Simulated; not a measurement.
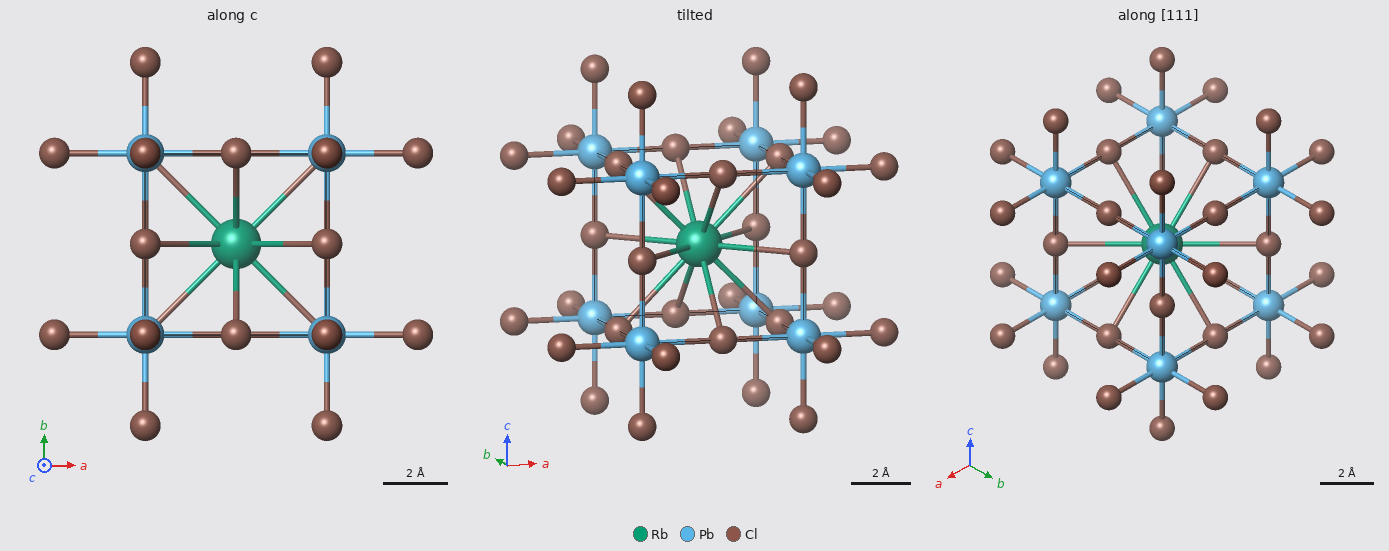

Ball-and-stick drawing of the structure, looking along the c axis, slightly off an axis and along [111]. The conventional unit cell is drawn as a box. Some neighbours outside the box are added.

The composition is RbPbCl₃.

> Identify the structure type.

Cubic perovskite.

> What is the coordination of Pb?

Six Cl in an octahedral arrangement at about 2.9 Å.

> In how many dimensions do the bonds extend?

The bonds build a three-dimensional framework.

The structure comes from a structure listed in the Materials Project. Earlier steps of the study may have refined or changed the cell and positions. It was the input of a calculation with the program.

The PBE+U single point behind this (5 atoms in its input) took 5.3 s of wall time on one thread (processor not recorded). The program was a development build.
